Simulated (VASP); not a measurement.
**Energy of Th along an even scaling of the cell**

System: Th (I4/mmm, 1 atom in the cell).
Method: Kohn-Sham DFT of a periodic cell, PBE, VASP PAW PBE potentials, recommended, no spin polarisation (VASP 6.6.1).

The 5 runs differ only in the geometry, by an even scaling of the cell at fixed fractional positions. The structure derives from a Materials Project entry.

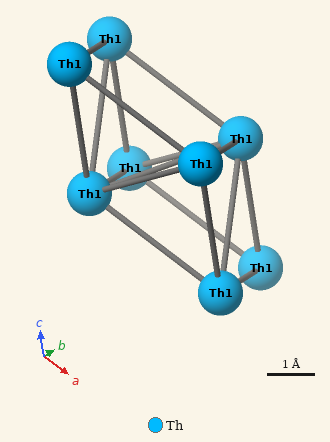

Figure 1. The structure of run 3 (ball-and-stick view of the cell of the calculation, seen slightly off an axis; atoms are numbered from 1 in the order of the input).

### INCAR of run 3
```
  PREC = Accurate
  ENCUT = 520
  EDIFF = 1E-7
  ISMEAR = -1
  SIGMA = 0.05
  LREAL = F
  LASPH = T
  NELM = 60
  ALGO = Normal
  ISIF = 2
  LWAVE = F
  LCHARG = F
  GGA = PE
  NBANDS = 12
```

### KPOINTS of run 3
```
Automatic mesh
0
Gamma
  10 10 10
```

### POSCAR of run 3
```
Th
1.0
   -1.7985388391      1.7985388391      2.5339859150
    1.7985388391     -1.7985388391      2.5339859150
    1.7985388391      1.7985388391     -2.5339859150
Th
1
Direct
    0.0000000000      0.0000000000      0.0000000000
```

Command:
```bash
cat potpaw_PBE.64/Th/POTCAR > POTCAR
mpirun -np 1 vasp_std > vasp.out
```

Lattice vectors (Å) and fractional positions of run 3:
```
  -1.798539    1.798539    2.533986
   1.798539   -1.798539    2.533986
   1.798539    1.798539   -2.533986
Th  0.000000  0.000000  0.000000
```

Run 4 has the same physical settings and fractional positions; its lattice vectors (Å) are:
```
  -1.810218    1.810218    2.550441
   1.810218   -1.810218    2.550441
   1.810218    1.810218   -2.550441
```

### Results, with one run withheld

```tsv
run	volume per atom (Å³)	free energy per atom, from the lowest run given (meV)	pressure (GPa)
1	31.501	2.43	1.20
2	32.144	0.00	0.00
3	32.787	2.19	−1.09
4	33.430	?	?
5	34.073	18.61	−2.94
```

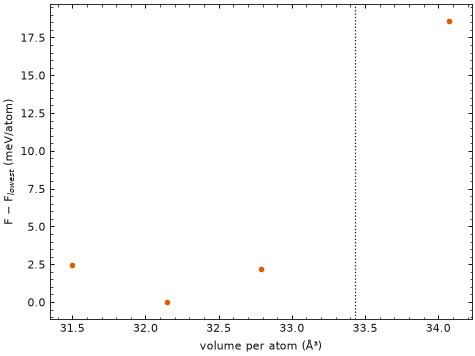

Figure 2. Free energy per atom of the runs given; the dotted line marks run 4.

What should run 4 give?

A quadratic polynomial in V^(−2/3) (the Birch–Murnaghan form), fitted to the 4 runs given, misses them by at most 0.01 meV per atom. With x = V^(−2/3) − 0.09798 Å⁻², it reads F = 1.1314 − 2433.7 x + 1.3183e+06 x² (meV per atom). At run 4 it gives 8.52 meV per atom, and the run itself gives 8.54. The slope of the fit gives a pressure −dF/dV of −2.06 GPa there, and the run prints −2.07 GPa. The fit has its minimum at 32.150 Å³ per atom, where V d²F/dV² gives 57.1 GPa. Cell shape and fractional positions are held, so this is the stiffness under even scaling; the relaxed bulk modulus wasn't computed.

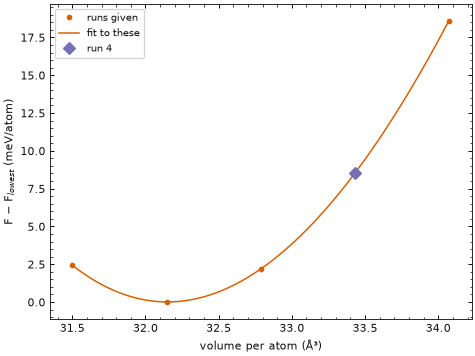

Figure 3. The fit and the withheld run.

### OSZICAR and lines of OUTCAR (run 4)
```
N       E                     dE             d eps       ncg     rms          rms(c)
DAV:   1     0.980334322604E+02    0.98033E+02   -0.54743E+03  2448   0.964E+02
DAV:   2    -0.160362200498E+01   -0.99637E+02   -0.96596E+02  2976   0.209E+02
DAV:   3    -0.817549329804E+01   -0.65719E+01   -0.64406E+01  3624   0.618E+01
DAV:   4    -0.843529862938E+01   -0.25981E+00   -0.25864E+00  3828   0.113E+01
DAV:   5    -0.844216378979E+01   -0.68652E-02   -0.68630E-02  3624   0.154E+00    0.207E+01
DAV:   6    -0.761878599867E+01    0.82338E+00   -0.13526E+00  3536   0.717E+00    0.138E+01
DAV:   7    -0.747470331113E+01    0.14408E+00   -0.12663E+00  4220   0.704E+00    0.409E+00
DAV:   8    -0.746640180987E+01    0.83015E-02   -0.29261E-01  3732   0.377E+00    0.840E-01
DAV:   9    -0.745325483888E+01    0.13147E-01   -0.63131E-02  3704   0.174E+00    0.121E-01
DAV:  10    -0.745326559559E+01   -0.10757E-04   -0.10998E-03  3692   0.275E-01    0.428E-02
DAV:  11    -0.745327052946E+01   -0.49339E-05   -0.35762E-05  3684   0.486E-02    0.139E-02
DAV:  12    -0.745326975867E+01    0.77079E-06   -0.16840E-06  3892   0.823E-03    0.253E-03
DAV:  13    -0.745326977713E+01   -0.18464E-07   -0.10978E-07  3368   0.213E-03
   1 F= -.74532698E+01 E0= -.74471961E+01  d E =-.121474E-01
[... from OUTCAR:]
  free energy    TOTEN  =        -7.45326978 eV
  energy without entropy =       -7.44112235  energy(sigma->0) =       -7.44719607
 E-fermi :   7.3840     XC(G=0): -10.7152     alpha+bet :-14.4722
  free  energy   TOTEN  =        -7.4532697771 eV
  energy  without entropy=       -7.4411223532  energy(sigma->0) =       -7.44719607
```

Notes: Spin–orbit coupling is left out, which matters for Th.

Wall times: PBE single point, 31 s; PBE equation of state (4 runs), 33 to 40 s each. They ran on one MPI rank of Intel Xeon Platinum 8488C (Sapphire Rapids). Each time covers all that its run computed. The hosts were shared with other jobs, which can slow a run.
